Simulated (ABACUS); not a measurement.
Single-point calculation at one volume of an equation of state, with input and output: Ti$_{2}$O (part 2 of 2)

The same run, continued: Ti$_{2}$O (3 atoms in the cell); Kohn-Sham DFT of a periodic cell, PBE, PseudoDojo NC SR 0.4.1 PBE standard, no spin polarisation (ABACUS 3.10.1); cutoff 1360.57 eV, 10×10×6 k-mesh, fermi-dirac of 0.05 eV. The structure derives from an entry of the Crystallography Open Database. It belongs to a series of runs on one base structure; here: volume scaled by 1.04.

Geometry of the input (Å; fractional positions):
```
2.9578  0.0000  0.0000
-1.4789  2.5615  0.0000
0.0000  0.0000  4.7750
Ti 0.3333  0.6667  0.7213
Ti 0.6667  0.3333  0.2787
O  0.0000  0.0000  0.0000
```

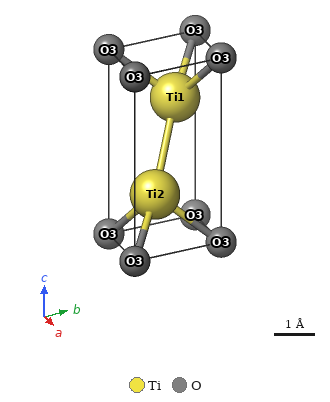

Figure 1. The structure as given in the input (ball-and-stick view of the cell of the calculation, seen slightly off an axis; atoms are numbered from 1 in the order of the input).

### The program's output, continued
```
 SETUP EXTENDED REAL SPACE GRID FOR GRID INTEGRATION
                          real space grid = [ 36, 36, 60 ]
                 big cell numbers in grid = [ 9, 9, 20 ]
             meshcell numbers in big cell = [ 4, 4, 3 ]
                        extended fft grid = [ 14, 14, 16 ]
                dimension of extened grid = [ 38, 38, 53 ]
                            UnitCellTotal = 75
              Atom number in sub-FFT-grid = 3
    Local orbitals number in sub-FFT-grid = 99
                                ParaV.nnr = 123492
                                 init_chg = atomic

 LCAO ALGORITHM --------------- ION=   1  ELEC=   1--------------------------------

 Density error is 0.0902010762533
----------------------------------------------------------
     Energy           Rydberg                 eV
----------------------------------------------------------
 E_KohnSham     -270.5715324328      -3681.3145576779
 E_Harris       -273.1995186267      -3717.0701441801
 E_Fermi        1.1786869093         16.0368581244
----------------------------------------------------------

 LCAO ALGORITHM --------------- ION=   1  ELEC=   2--------------------------------

 Density error is 0.0620585056734
----------------------------------------------------------
     Energy           Rydberg                 eV
----------------------------------------------------------
 E_KohnSham     -270.5971988291      -3681.6637669148
 E_Harris       -269.6131223498      -3668.2747195282
 E_Fermi        1.0965303477         14.9190607586
----------------------------------------------------------

 LCAO ALGORITHM --------------- ION=   1  ELEC=   3--------------------------------

 Density error is 0.0162756515552
----------------------------------------------------------
     Energy           Rydberg                 eV
----------------------------------------------------------
 E_KohnSham     -270.7220313390      -3683.3622003447
 E_Harris       -270.4499431297      -3679.6602503400
 E_Fermi        1.1368392202         15.4674911040
----------------------------------------------------------

 LCAO ALGORITHM --------------- ION=   1  ELEC=   4--------------------------------

 Density error is 0.00598420925315
----------------------------------------------------------
     Energy           Rydberg                 eV
----------------------------------------------------------
 E_KohnSham     -270.7266280712      -3683.4247420952
 E_Harris       -270.9425821627      -3686.3629482460
 E_Fermi        1.1362775555         15.4598492646
----------------------------------------------------------

 LCAO ALGORITHM --------------- ION=   1  ELEC=   5--------------------------------

 Density error is 0.00236013038569
----------------------------------------------------------
     Energy           Rydberg                 eV
----------------------------------------------------------
 E_KohnSham     -270.7264897147      -3683.4228596582
 E_Harris       -270.7218865113      -3683.3602298627
 E_Fermi        1.1343324741         15.4333850738
----------------------------------------------------------

 LCAO ALGORITHM --------------- ION=   1  ELEC=   6--------------------------------

 Density error is 0.000203853963887
----------------------------------------------------------
     Energy           Rydberg                 eV
----------------------------------------------------------
 E_KohnSham     -270.7266205343      -3683.4246395501
 E_Harris       -270.7233477639      -3683.3801112240
 E_Fermi        1.1355744795         15.4502834252
----------------------------------------------------------

 LCAO ALGORITHM --------------- ION=   1  ELEC=   7--------------------------------

 Density error is 5.2422014988e-05
----------------------------------------------------------
     Energy           Rydberg                 eV
----------------------------------------------------------
 E_KohnSham     -270.7266209363      -3683.4246450195
 E_Harris       -270.7253506875      -3683.4073623980
 E_Fermi        1.1356856943         15.4517965794
----------------------------------------------------------

 LCAO ALGORITHM --------------- ION=   1  ELEC=   8--------------------------------

 Density error is 4.38056332145e-05
----------------------------------------------------------
     Energy           Rydberg                 eV
----------------------------------------------------------
 E_KohnSham     -270.7266209469      -3683.4246451640
 E_Harris       -270.7271387844      -3683.4316907050
 E_Fermi        1.1357551357         15.4527413789
----------------------------------------------------------

 LCAO ALGORITHM --------------- ION=   1  ELEC=   9--------------------------------

 Density error is 2.0650489398e-06
----------------------------------------------------------
     Energy           Rydberg                 eV
----------------------------------------------------------
 E_KohnSham     -270.7266209859      -3683.4246456950
 E_Harris       -270.7266947395      -3683.4256491637
 E_Fermi        1.1357279116         15.4523709759
----------------------------------------------------------

 LCAO ALGORITHM --------------- ION=   1  ELEC=  10--------------------------------

 Density error is 6.57514389797e-07
----------------------------------------------------------
     Energy           Rydberg                 eV
----------------------------------------------------------
 E_KohnSham     -270.7266209860      -3683.4246456958
 E_Harris       -270.7266291462      -3683.4247567215
 E_Fermi        1.1357266631         15.4523539881
----------------------------------------------------------

 LCAO ALGORITHM --------------- ION=   1  ELEC=  11--------------------------------

 Density error is 4.55361966743e-08
----------------------------------------------------------
     Energy           Rydberg                 eV
----------------------------------------------------------
 E_KohnSham     -270.7266209859      -3683.4246456953
 E_KS(sigma->0) -270.7263523568      -3683.4209908079
 E_Harris       -270.7266207637      -3683.4246426715
 E_band         -18.7921145678       -255.6798355904
 E_one_elec     -71.0800175310       -967.0932523611
 E_Hartree      50.4231083756        686.0415847792
 E_xc           -43.4380680909       -591.0052361482
 E_Ewald        -206.6311064813      -2811.3604321905
 E_entropy(-TS) -0.0005372583        -0.0073097747
 E_descf        0.0000000000         0.0000000000
 E_exx          0.0000000000         0.0000000000
 E_Fermi        1.1357262884         15.4523488912
----------------------------------------------------------

 charge density convergence is achieved
 final etot is -3683.4246457 eV
 EFERMI = 15.452348891 eV

 STATE ENERGY(eV) AND OCCUPATIONS    NSPIN == 1
 1/72 kpoint (Cartesian) = 0.0000 0.0000 0.0000 (1021 pws)
       1       -41.7666     0.00333333
       2       -41.6112     0.00333333
       3       -18.4414     0.00333333
       4       -17.7647     0.00333333
       5       -17.7647     0.00333333
       6       -17.6650     0.00333333
       7       -17.6520     0.00333333
       8       -17.6520     0.00333333
       9       -5.37869     0.00333333
      10        8.05577     0.00333333
      11        9.86285     0.00333333
      12        9.86285     0.00333333
      13        11.6902     0.00333333
      14        15.0136     0.00333282
      15        15.8215    2.07119e-06
      16        15.8899    5.27342e-07
      17        15.8899    5.27342e-07
      18        16.3445    5.93382e-11
      19        16.3445    5.93382e-11

 2/72 kpoint (Cartesian) = -0.033809 0.019519 0.0000 (1029 pws)
       1       -41.7566      0.0200000
       2       -41.6079      0.0200000
       3       -18.4148      0.0200000
       4       -17.8243      0.0200000
       5       -17.7809      0.0200000
       6       -17.7027      0.0200000
       7       -17.6586      0.0200000
       8       -17.6563      0.0200000
       9       -5.32855      0.0200000
      10        8.15564      0.0200000
      11        9.45130      0.0200000
      12        9.81904      0.0200000
      13        12.0434      0.0200000
      14        14.5631      0.0200000
      15        15.7521    4.96880e-05
      16        15.9443    1.06683e-06
      17        16.1677    1.22439e-08
      18        16.3654    2.34657e-10
      19        16.5080    1.35445e-11

 3/72 kpoint (Cartesian) = -0.067617 0.039039 0.0000 (1031 pws)
       1       -41.7295      0.0200000
       2       -41.6002      0.0200000
       3       -18.3427      0.0200000
       4       -17.9597      0.0200000
       5       -17.8262      0.0200000
       6       -17.8211      0.0200000
       7       -17.6706      0.0200000
       8       -17.6696      0.0200000
       9       -5.20098      0.0200000
      10        8.38279      0.0200000
      11        8.70414      0.0200000
      12        9.69717      0.0200000
      13        12.6498      0.0200000
      14        14.0791      0.0200000
      15        15.2070      0.0198532
      16        16.0865    6.21186e-08
      17        16.4800    2.37334e-11
      18        16.7589    8.97186e-14
      19        16.9628    1.51862e-15

 4/72 kpoint (Cartesian) = -0.10143 0.058558 0.0000 (1027 pws)
       1       -41.6933      0.0200000
       2       -41.5931      0.0200000
       3       -18.2508      0.0200000
       4       -18.1212      0.0200000
       5       -17.9546      0.0200000
       6       -17.8677      0.0200000
       7       -17.7113      0.0200000
       8       -17.6888      0.0200000
       9       -5.05168      0.0200000
      10        8.02438      0.0200000
      11        8.59730      0.0200000
      12        9.53684      0.0200000
      13        12.9754      0.0200000
      14        13.9365      0.0200000
      15        14.8530      0.0199999
      16        16.4169    8.37900e-11
      17        16.6309    1.16011e-12
      18        17.3768    3.84910e-19
      19        17.3983    2.50647e-19

 5/72 kpoint (Cartesian) = -0.13523 0.078078 0.0000 (1019 pws)
       1       -41.6596      0.0200000
       2       -41.5917      0.0200000
       3       -18.2535      0.0200000
       4       -18.2011      0.0200000
       5       -17.9971      0.0200000
       6       -17.9038      0.0200000
       7       -17.7741      0.0200000
       8       -17.7056      0.0200000
       9       -4.93771      0.0200000
      10        7.58059      0.0200000
      11        8.70048      0.0200000
      12        9.40274      0.0200000
      13        12.8642      0.0200000
      14        14.0372      0.0200000
      15        14.8541      0.0199999
      16        16.6442    8.88482e-13
      17        16.8277    2.26307e-14
      18        18.0119    1.17308e-24
      19        18.0174    1.04992e-24

 6/72 kpoint (Cartesian) = 0.16904 0.29279 0.0000 (977 pws)
       1       -41.6441      0.0100000
       2       -41.5937      0.0100000
       3       -18.3031      0.0100000
       4       -18.2074      0.0100000
       5       -17.9663      0.0100000
       6       -17.9173      0.0100000
       7       -17.8195      0.0100000
       8       -17.7122      0.0100000
       9       -4.89564      0.0100000
      10        7.42680      0.0100000
      11        8.72516      0.0100000
      12        9.35094      0.0100000
      13        12.7695      0.0100000
      14        14.0747      0.0100000
      15        14.9172     0.00999978
      16        16.6380    5.03477e-13
      17        17.0337    1.83995e-16
      18        18.2485    5.16346e-27
      19        18.3653    4.99400e-28

[... levels at 66 further k points ...]

 correction force for each atom along direction 1 is 7.43532e-14
 correction force for each atom along direction 2 is -7.28993e-15
 correction force for each atom along direction 3 is -5.02518e-14
------------------------------------------------------------------------------------------
 TOTAL-FORCE (eV/Angstrom)
------------------------------------------------------------------------------------------
                       Ti1         0.0000000000         0.0000000000         1.0853952427
                       Ti2         0.0000000000         0.0000000000        -1.0853952427
                        O1         0.0000000000         0.0000000000         0.0000000000
------------------------------------------------------------------------------------------

----------------------------------------------------------------
 TOTAL-STRESS (KBAR)
----------------------------------------------------------------
        18.2936088031         0.0000000004        -0.0000000000
         0.0000000004        18.2936088024         0.0000000000
        -0.0000000000         0.0000000000        71.3823383255
----------------------------------------------------------------
 TOTAL-PRESSURE: 35.989852 KBAR

 --------------------------------------------
 !FINAL_ETOT_IS -3683.4246456952573681 eV
 --------------------------------------------
```

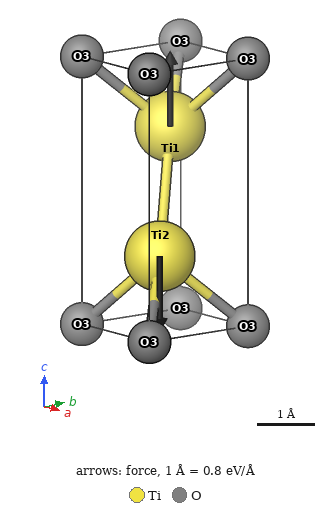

Figure 2. Forces on the atoms as black arrows (ball-and-stick view of the cell of the calculation, seen slightly off an axis; atoms are numbered from 1 in the order of the input). The largest act on Ti1, Ti2 (1.09 eV/Å). The geometry is not a stationary point of this energy.

### Summary

| quantity | value |
| --- | --- |
| outcome | converged |
| space group (tolerance 0.01 Å) | P-3m1 (164) |
| electrons treated | 30 |
| free energy | −3683.4246 eV |
| Fermi energy | 15.452 eV |
| gap on the k-point mesh | none (metallic) |
| pressure | 3.60 GPa |
| largest force (length of the vector) | 1.085 eV/Å |
| hardware | 4 threads of AMD EPYC (Zen 3), 24 GiB of memory available, shared host |

### Remarks

Points of doubt noted for this run: home made orbitals.
